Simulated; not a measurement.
# Geometry relaxation, with input and output: ScAl$_{2}$

ScAl$_{2}$ (6 atoms in the cell), computed with DFT r2SCAN, scalar-relativistic, plane waves, PAW, no spin polarisation.

The structure derives from a Materials Project entry. It belongs to a series of runs on one base structure; here: relaxed at -1 GPa. Figures and captions count atoms from 1; the log counts them from 0 in places.

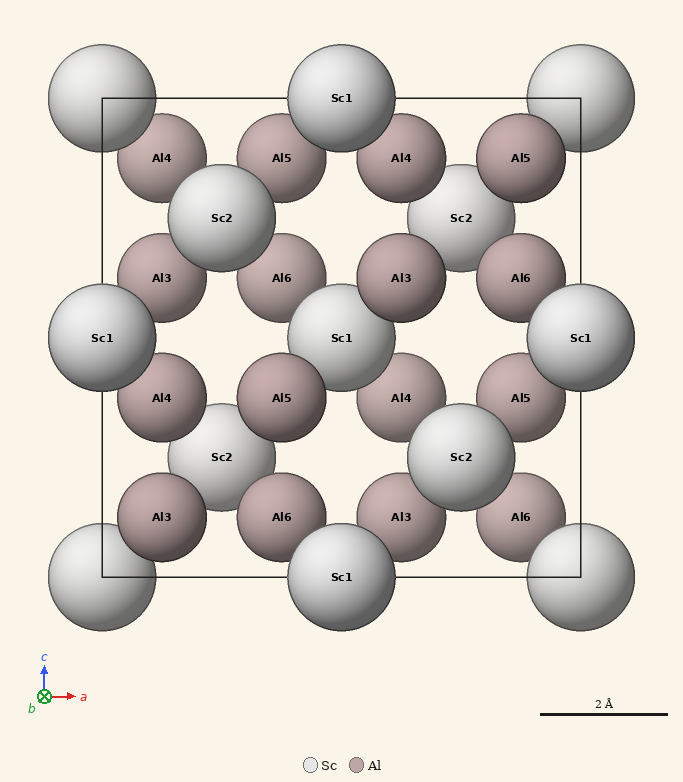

Fig. 1: The input geometry (spheres-only view of the cell 4 times as large as that of the calculation, set on its symmetry axes, along the b axis; atoms are numbered from 1 in the order of the input).

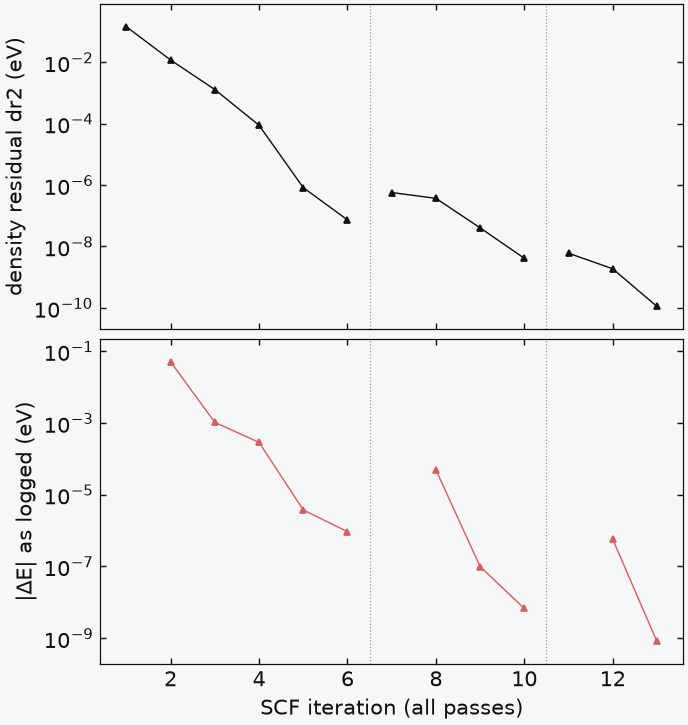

Fig. 2: Convergence of the self-consistent field: density residual dr2 and size of the energy change against the SCF iteration. The dotted lines part the SCF passes of the relaxation: geometry steps, rejected trials and re-solves on a re-selected basis. The passes take 6, 4 and 3 iterations.

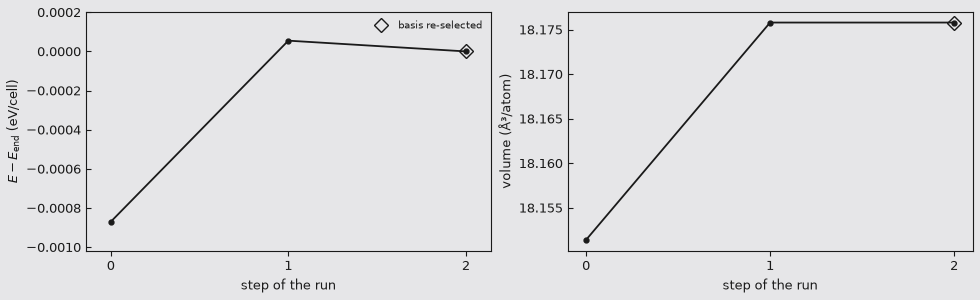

Fig. 3: Progress of the relaxation, step by step (the first geometry is step 0 here and step 1 in the log). Over 1 geometry step the energy rises by 0.9 meV per cell of the calculation. All forces vanish by symmetry, so only the cell relaxes. The pressure goes from −0.91 to −1.03 GPa. The atoms keep their places relative to the cell (all moves are under 0.005 Å). Cell: a = b = c 7.581 → 7.584 Å (0.0 %). Volume +0.1 %. The space group stays Fd-3m (No. 227). A last SCF at the same geometry on a re-selected plane-wave basis shifts the energy by −0.1 meV per cell of the calculation.

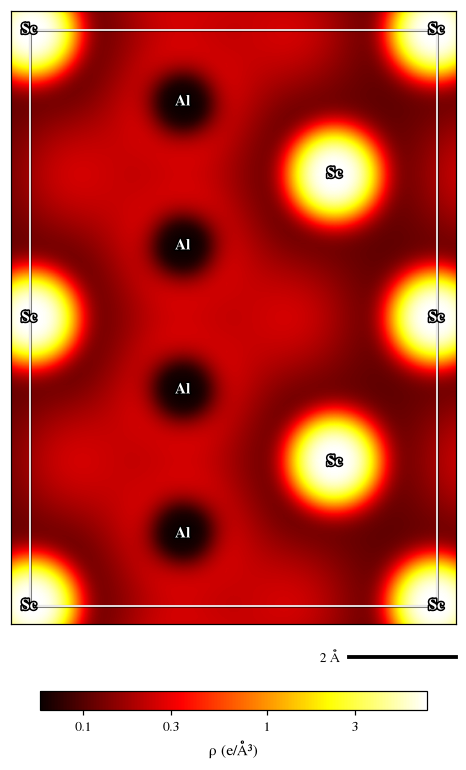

Fig. 4: Valence charge density (pseudo) on the (101) plane of the conventional cell. Al–Al (2.68 Å): the density is about 0.25 e/Å³ at the midpoint. Sc–Al (3.14 Å): ρ at the midpoint is about 0.14 e/Å³. Sc–Sc (3.28 Å): the density is about 0.11 e/Å³ at the midpoint. Away from the nuclei the density in this plane falls to 0.11 e/Å³ at its lowest. The plotted fields are those of the smooth pseudo-waves, so they aren't physical inside the PAW spheres.

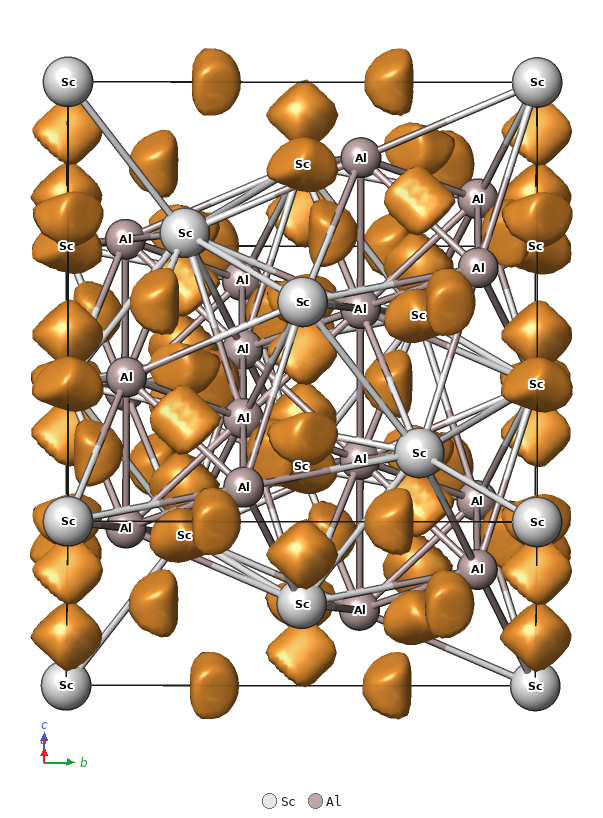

Fig. 5: Isosurface of the electron localisation function at 0.7 (orange), seen at an oblique angle. Only the valence region is drawn (cores and ρ < 0.01 e/Å³ removed). Sticks mark near contacts. The outline is the cell set on symmetry axes. Along the contacts the grid gives the following. Al–Al (2.68 Å): the ELF peaks at about 0.70 between the atoms. Sc–Al (3.14 Å): the ELF is about 0.35 at the midpoint (nearly free electrons, as in a simple metal).

These pictures come from the run below.

Input file
```yaml
crystal:
  lattice:
    - [0.0, 3.7903307991, 3.7903307991]
    - [3.7903307991, 0.0, 3.7903307991]
    - [3.7903307991, 3.7903307991, 0.0]
  atoms:
    - { symbol: Sc, position: [0.5, 0.5, 0.5] }
    - { symbol: Sc, position: [0.75, 0.75, 0.75] }
    - { symbol: Al, position: [0.125, 0.125, 0.125] }
    - { symbol: Al, position: [0.625, 0.125, 0.125] }
    - { symbol: Al, position: [0.125, 0.625, 0.125] }
    - { symbol: Al, position: [0.125, 0.125, 0.625] }
basis:
  ecutwfc: 500
kpoints:
  mp_grid: { grid: [8, 8, 8] }
hamiltonian:
  xc: r2scan
scf:
  occupations: { method: gaussian, width: 0.1 }
output:
  forces: true
  stress: true
  eigenvalues: true
  write_density: true
  write_potential: true
  elf: true
  volumetric_format: npy
relax:
  adjacent_minimum: "off"
  f_tol: 0.008
  max_steps: 50
  cell: { stress_tol: 0.08, p_target: -1.0 }
```

Command:
```bash
dft run input.yaml --threads 1 --pin off --max-ram 2560MiB --backend cpu --events-out ev --progress --plain --runs-dir out
```

Output
```
Engine: dft, x86_64-unknown-linux-gnu
Pseudopotentials: kind: paw
Pseudopotential: Sc, paw, valence charge 11, recommended cutoff 500 eV (meta_gga), Sc.paw
Pseudopotential: Al, paw, valence charge 3, recommended cutoff 500 eV (meta_gga), Al.paw
Functional definition: r2SCAN
  parameter k0 = 0.174
  parameter k1 = 0.065
  parameter a1 = 4.9479
  exchange = r2scan_x(k0 = k0, k1 = k1, a1 = a1)
  correlation = r2scan_c
Crystal: 6 atoms, lattice volume = 108.908 Å³
Basis set: ecut = 500 eV, 2733 PW (Γ), exchange–correlation on 160×160×160 points (64 copies of the dense FFT grid, shifted against one another)
Bands: 23, of which v1, the nominal top of the filled ones, is band 17 counted from 1 (16 counted from 0)
Symmetry: 48 space group operations
Space group: Fd-3m (ITA 227), of the structure as read, at distance tolerance 4.8e-5 Å
k-points: 29 of 512
Non-local potential: Sc, projectors of the file, l = 0: 3, l = 1: 2, l = 2: 3, l = 3: 1
Non-local potential: Al, projectors of the file, l = 0: 2, l = 1: 2, l = 2: 1
PAW form: soft (Blöchl's): semilocal exchange-correlation on the pseudo side does not see the compensation charge
PAW frozen core: Sc, regenerated for the run's functional (the file was generated under x = pbe(κ = 0.804, μ = 0.2195149727645171), c = pbe(β = 0.06672455060314922))
PAW frozen core: Al, regenerated for the run's functional (the file was generated under x = pbe(κ = 0.804, μ = 0.2195149727645171), c = pbe(β = 0.06672455060314922))
PAW one-centre angular grid: Sc, 590 points (default); XC on 160 Gauss nodes
PAW one-centre angular grid: Al, 302 points (default); XC on 160 Gauss nodes
Initial density: superposition of atomic densities (neutral atoms: chi_scale 0, normalization atom), corrected by the library's trained network
Initial wavefunctions: pseudopotential atomic-orbital guess
Functional: x = r2scan, c = r2scan; τ floored in thin density (d = 2e-4 eV/Å³)
SCF iter   1: F=—  HF=-6445.997414 eV  |F-HF|=—  |Δ(HF+E_count)|=         —  Δρ=9.41e-3  dr2=1.43e-1  dr2_τ=2.99e-2  ethr=1.77e-3  ⟨swp⟩=6.4  Hψ=3489  notcnv=0
preconditioner: auto → Kerker (q_TF=auto, 2.247 Å⁻¹)  [metal: Δε(μ)=0.062 eV  Ē_g=5.475 eV  σ=0.100 eV  W_gap=0.32  n_scr=14 (ndim 8)  ℏωp=15.1 eV  f_vac=0.000  D(μ)=4.56/eV (n_scr^D=50)]
SCF iter   2: F=—  HF=-6446.048097 eV  |F-HF|=—  |Δ(HF+E_count)|=   5.07e-2  Δρ=2.97e-3  dr2=1.18e-2  dr2_τ=1.16e-3  ethr=4.21e-4  ⟨swp⟩=3.2  Hψ=1515  notcnv=0  defer=31
SCF iter   3: F=—  HF=-6446.047059 eV  |F-HF|=—  |Δ(HF+E_count)|=   1.04e-3  Δρ=1.21e-3  dr2=1.29e-3  dr2_τ=1.00e-4  ethr=3.47e-5  ⟨swp⟩=2.4  Hψ=908  notcnv=0  defer=31
SCF iter   4: F=—  HF=-6446.047347 eV  |F-HF|=—  |Δ(HF+E_count)|=   2.88e-4  Δρ=2.78e-4  dr2=8.86e-5  dr2_τ=8.53e-7  ethr=3.78e-6  ⟨swp⟩=2.0  Hψ=1076  notcnv=0  defer=31
SCF iter   5: F=—  HF=-6446.047343 eV  |F-HF|=—  |Δ(HF+E_count)|=   3.75e-6  Δρ=3.76e-5  dr2=8.25e-7  dr2_τ=8.92e-8  ethr=2.61e-7  ⟨swp⟩=3.0  Hψ=1108  notcnv=0  defer=31
SCF iter   6: F=-6446.047344 eV  HF=-6446.047344 eV  |F-HF|=2.29e-8  |Δ(HF+E_count)|=   9.31e-7  Δρ=7.02e-6  dr2=7.32e-8  dr2_τ=1.37e-9  ethr=2.94e-10  ⟨swp⟩=12.3  Hψ=4509  notcnv=0
SCF 1 converged in 6 iterations: F = -6446.047344 eV  dr2 = 7.32e-8
  greatest PAW one-centre occupation: 0.998 electrons in one spin orbital (limit 2), on the Sc atom at site 1 (counted from 0), in its partial waves of l = 0
relax step   1: F+E_penalty+E_count = -6446.04734410 eV  Δ(F+E_penalty+E_count) = +0.000e0 eV  max|allowed force component| = 1.889e-17 eV/Å  Δτ_max = 0.0000 Å  P = -0.909 GPa  Ω = 108.908 Å³  (6 SCF iters, dr2 threshold 1.00e-7 eV, accepted)
Crystal: 6 atoms, lattice volume = 109.055 Å³
Initial density: handed on by an earlier stage of this run
Initial wavefunctions: those handed on with the density
iter 1 solved again at ethr=1.82e-9 eV; its pass at ethr=3.10e-3 eV (dr2=6.20e-7 eV) is discarded
SCF iter   1: F=—  HF=-6446.046370 eV  |F-HF|=—  |Δ(HF+E_count)|=         —  Δρ=2.41e-5  dr2=5.70e-7  dr2_τ=2.39e-5  ethr=1.82e-9  ⟨swp⟩=2.4  Hψ=3891  notcnv=0
preconditioner: auto → Kerker (q_TF=auto, 2.247 Å⁻¹)  [metal: Δε(μ)=0.067 eV  Ē_g=5.354 eV  σ=0.100 eV  W_gap=0.35  n_scr=14 (ndim 8)  ℏωp=15.1 eV  f_vac=0.000  D(μ)=4.81/eV (n_scr^D=50)]
SCF iter   2: F=—  HF=-6446.046419 eV  |F-HF|=—  |Δ(HF+E_count)|=   4.96e-5  Δρ=1.94e-5  dr2=3.69e-7  dr2_τ=9.22e-9  ethr=1.68e-9  ⟨swp⟩=2.0  Hψ=1168  notcnv=0
SCF iter   3: F=—  HF=-6446.046419 eV  |F-HF|=—  |Δ(HF+E_count)|=   9.89e-8  Δρ=6.06e-6  dr2=4.03e-8  dr2_τ=2.93e-9  ethr=1.08e-9  ⟨swp⟩=2.0  Hψ=885  notcnv=0
SCF iter   4: F=-6446.046419 eV  HF=-6446.046419 eV  |F-HF|=2.16e-9  |Δ(HF+E_count)|=   6.74e-9  Δρ=1.66e-6  dr2=4.12e-9  dr2_τ=1.51e-10  ethr=6.03e-11  ⟨swp⟩=6.2  Hψ=3048  notcnv=0
SCF 2 converged in 4 iterations: F = -6446.046419 eV  dr2 = 4.12e-9
relax step   2: F+E_penalty+E_count = -6446.04641911 eV  Δ(F+E_penalty+E_count) = +9.250e-4 eV  max|allowed force component| = 2.274e-17 eV/Å  Δτ_max = 0.0000 Å  P = -1.031 GPa  Ω = 109.055 Å³  energy of the carried Pulay correction = -3.857e-5 eV  (4 SCF iters, dr2 threshold 2.05e-8 eV, accepted)
Initial wavefunctions: pseudopotential atomic-orbital guess (no wavefunctions were taken with the density)
iter 1 solved again at ethr=1.65e-7 eV; its pass at ethr=3.10e-3 eV (dr2=5.61e-5 eV) is discarded
SCF iter   1: F=—  HF=-6446.046474 eV  |F-HF|=—  |Δ(HF+E_count)|=         —  Δρ=4.36e-6  dr2=6.02e-9  dr2_τ=1.70e-8  ethr=1.65e-7  ⟨swp⟩=2.9  Hψ=5049  notcnv=0
eigensolver tolerance schedule: the retry pair's looser diagonalisation over-reported the residual by 9311.32 of it (diagonalisation noise at 0.98 of the residual, at the tolerance the schedule requests for it); recorded, not acted on — ethr = c·dr2/N_el stays at c = 1.0e-1
SCF iter   2: F=—  HF=-6446.046474 eV  |F-HF|=—  |Δ(HF+E_count)|=   5.70e-7  Δρ=2.37e-6  dr2=1.87e-9  dr2_τ=9.68e-10  ethr=1.77e-11  ⟨swp⟩=2.4  Hψ=1193  notcnv=0
SCF iter   3: F=-6446.046474 eV  HF=-6446.046474 eV  |F-HF|=5.46e-11  |Δ(HF+E_count)|=  8.08e-10  Δρ=3.02e-7  dr2=1.11e-10  dr2_τ=1.47e-11  ethr=1.00e-12  ⟨swp⟩=5.1  Hψ=3438  notcnv=0
SCF 3 converged in 3 iterations: F = -6446.046474 eV  dr2 = 1.11e-10
relax step   3: F+E_penalty+E_count = -6446.04647425 eV  Δ(F+E_penalty+E_count) = -5.514e-5 eV  max|allowed force component| = 1.349e-17 eV/Å  Δτ_max = 0.0000 Å  P = -1.031 GPa  Ω = 109.055 Å³  stress off target by 3.13e-2 GPa  SCF on the basis re-selected at this cell (its energy is not comparable with the rows above)  (3 SCF iters)
basis re-selected at this cell: Δ(F+E_penalty+E_count) = -5.514e-5 eV, ΔP = +0.000 GPa vs the last step (what re-selecting the basis moved, of the pressure what is left beyond the Pulay correction that the steps carried, after the strain that the cell walked since its last selection, with what the two solves' SCF thresholds leave and, on support functions, any second-order correction that the steps lacked; it is no measure of the basis error at this ecutwfc). This SCF's stress stands 3.13e-2 GPa from its target on what of the cell is left free (relax.cell.stress_tol is 8.00e-2 GPa) and its largest allowed force component is 1.35e-17 eV/Å (relax.f_tol is 8.00e-3 eV/Å): within both
SCF converged after 3 iterations
Free energy (F): -6446.046474 eV
Harris-Foulkes:  -6446.046474 eV  (|F-HF|=5.46e-11)
Internal energy: -6446.022417 eV  (E = F + TS)
E sigma→0 (E₀):  -6446.034446 eV
Entropy (-TS):   -0.024057 eV (-4.010 meV/atom)
Fermi energy:    8.955703 eV
--- Per-component energies (eV) ---
  E_band       = -317.594535
  E_kinetic    = 616.523116
  E_local      = -1950.786867  (includes V_loc(G=0)·N_el)
  E_nonlocal   = 202.047262
  E_hartree    = 729.197324
  E_xc         = -349.101534
  E_vxc        = -409.657448  (∫ρ·V_xc dr)
  E_paw        = -3821.227520  (= ΣΔE_a)
  E_vpaw       = -257.301319  (= ΣTr[D̂ρ^β])
  E_aug_tail   = 0.000006  (compensation charges beyond the density's cutoff)
  E_vtau       = 23.185756  (kinetic-family band-sum trace: ∫τ·v_τ [+ j·A + Jᵃ·Aᵃ] dr)
  E_ewald      = -1871.956789
  E_core_change = -0.717416  (= ΣΔE_core)
  E_smearing   = -0.024057  (= −TS)
  E_closure    = 0.000000  (closes the sum)
  Σ components = -6446.046474   (vs F -6446.046474, Δ=0.00e0)
--- Forces (eV/Å), atoms counted from 1 ---
  atom   1  Sc     0.00000000    -0.00000000     0.00000000
  atom   2  Sc    -0.00000000    -0.00000000    -0.00000000
  atom   3  Al     0.00000000    -0.00000000     0.00000000
  atom   4  Al     0.00000000    -0.00000000     0.00000000
  atom   5  Al     0.00000000     0.00000000     0.00000000
  atom   6  Al    -0.00000000     0.00000000     0.00000000
  max |Σ_I F_I| component: 1.97e-17 eV/Å
--- Stress (GPa, compression-positive) ---
       -1.031299      -0.000000      -0.000000
       -0.000000      -1.031299      -0.000000
       -0.000000      -0.000000      -1.031299
  P = ⅓ Tr σ = -1.0313 GPa (-10.313 kbar)
--- Band table (eV; the first three rows and the last of 29) ---
  k-point 0: bands = ["-42.6061", "-42.5677", "-20.2934", "-20.2934", "-20.2934", "-20.1879", "-20.1879", "-20.1879", "-1.2540", "4.6903", "6.2042", "6.2042", "6.2042", "6.4588", "6.4588", "6.4588", "7.1525", "7.1525", "9.3668", "11.1530", "11.1530", "11.1530", "11.9397"]
  k-point 1: bands = ["-42.6050", "-42.5688", "-20.2954", "-20.2954", "-20.2934", "-20.1885", "-20.1860", "-20.1860", "-1.1339", "4.1632", "5.5924", "5.8673", "5.8673", "6.6175", "6.6175", "7.4098", "7.4569", "7.4569", "9.8145", "10.8212", "11.1813", "11.1813", "11.8781"]
  k-point 2: bands = ["-42.6021", "-42.5718", "-20.3000", "-20.3000", "-20.2938", "-20.1897", "-20.1815", "-20.1815", "-0.7863", "3.0918", "5.2348", "5.4793", "5.4793", "6.7411", "6.7411", "8.0458", "8.0458", "8.4419", "10.0945", "10.8674", "11.2306", "11.2306", "11.6537"]
  k-point 28: bands = ["-42.5869", "-42.5869", "-20.3196", "-20.3196", "-20.2419", "-20.2419", "-20.1637", "-20.1637", "1.0622", "1.0622", "3.6542", "3.6542", "7.2444", "7.2444", "7.3217", "7.3217", "9.4524", "9.4524", "10.1071", "10.1071", "10.9827", "10.9827", "12.3927"]
--- Relaxed structure (2 steps of the walk, 2 accepted, 1 SCFs on fresh bases) ---
  F+E_penalty+E_count = -6446.04647425 eV   max|allowed force component| = 1.349e-17 eV/Å   (the final SCF, on the basis selected at the relaxed cell)
  cell:  # Å, volume = 109.0548 Å³
    - [-1.0190744065791179e-34, 3.7920280419101857, 3.7920280419101857]
    - [3.7920280419101857, -1.2738430082238974e-35, 3.7920280419101857]
    - [3.7920280419101857, 3.7920280419101857, 3.8215290246716924e-35]
  atoms:
    - { symbol: Sc, position: [0.5, 0.5, 0.5] }
    - { symbol: Sc, position: [0.75, 0.75, 0.75] }
    - { symbol: Al, position: [0.125, 0.125, 0.125] }
    - { symbol: Al, position: [0.625, 0.125, 0.125] }
    - { symbol: Al, position: [0.125, 0.625, 0.125] }
    - { symbol: Al, position: [0.125, 0.125, 0.625] }
```

Trajectory as extended XYZ (Å, eV, eV/Å), 3 frames, from step=1 to step=3
```
6
Lattice="0.0000 3.7903 3.7903 3.7903 0.0000 3.7903 3.7903 3.7903 0.0000" Properties=species:S:1:pos:R:3:forces:R:3 step=1 energy=-6446.04734 pressure_GPa=-0.91
Sc    3.7903    3.7903    3.7903    0.0000   0.0000   0.0000
Sc    5.6855    5.6855    5.6855    0.0000   0.0000   0.0000
Al    0.9476    0.9476    0.9476    0.0000   0.0000   0.0000
Al    0.9476    2.8427    2.8427    0.0000   0.0000   0.0000
Al    2.8427    0.9476    2.8427    0.0000   0.0000   0.0000
Al    2.8427    2.8427    0.9476    0.0000   0.0000   0.0000
6
Lattice="0.0000 3.7920 3.7920 3.7920 0.0000 3.7920 3.7920 3.7920 0.0000" Properties=species:S:1:pos:R:3:forces:R:3 step=2 energy=-6446.04642 pressure_GPa=-1.03
Sc    3.7920    3.7920    3.7920    0.0000   0.0000   0.0000
Sc    5.6880    5.6880    5.6880    0.0000   0.0000   0.0000
Al    0.9480    0.9480    0.9480    0.0000   0.0000   0.0000
Al    0.9480    2.8440    2.8440    0.0000   0.0000   0.0000
Al    2.8440    0.9480    2.8440    0.0000   0.0000   0.0000
Al    2.8440    2.8440    0.9480    0.0000   0.0000   0.0000
6
Lattice="0.0000 3.7920 3.7920 3.7920 0.0000 3.7920 3.7920 3.7920 0.0000" Properties=species:S:1:pos:R:3:forces:R:3 step=3 energy=-6446.04647 pressure_GPa=-1.03
Sc    3.7920    3.7920    3.7920    0.0000   0.0000   0.0000
Sc    5.6880    5.6880    5.6880    0.0000   0.0000   0.0000
Al    0.9480    0.9480    0.9480    0.0000   0.0000   0.0000
Al    0.9480    2.8440    2.8440    0.0000   0.0000   0.0000
Al    2.8440    0.9480    2.8440    0.0000   0.0000   0.0000
Al    2.8440    2.8440    0.9480    0.0000   0.0000   0.0000
```

Summary

| quantity | value |
| --- | --- |
| outcome | converged |
| space group (tolerance 0.01 Å) | Fd-3m (227) |
| electrons treated | 34 |
| free energy | −6446.0465 eV |
| Fermi energy | 8.956 eV |
| gap on the k-point mesh | none (metallic) |
| pressure | −1.03 GPa |
| final volume | 109.05 Å³ |
| largest force (length of the vector) at the end | under 0.001 eV/Å |
| final cell | a = 5.363 Å, b = 5.363 Å, c = 5.363 Å, α = 60.00°, β = 60.00°, γ = 60.00° |
| hardware | 1 thread of Intel Xeon @ 2.90GHz (Ice Lake), 32 GiB of memory available, shared host |
| wall time | 23 s |
| peak memory | 0.74 GiB |
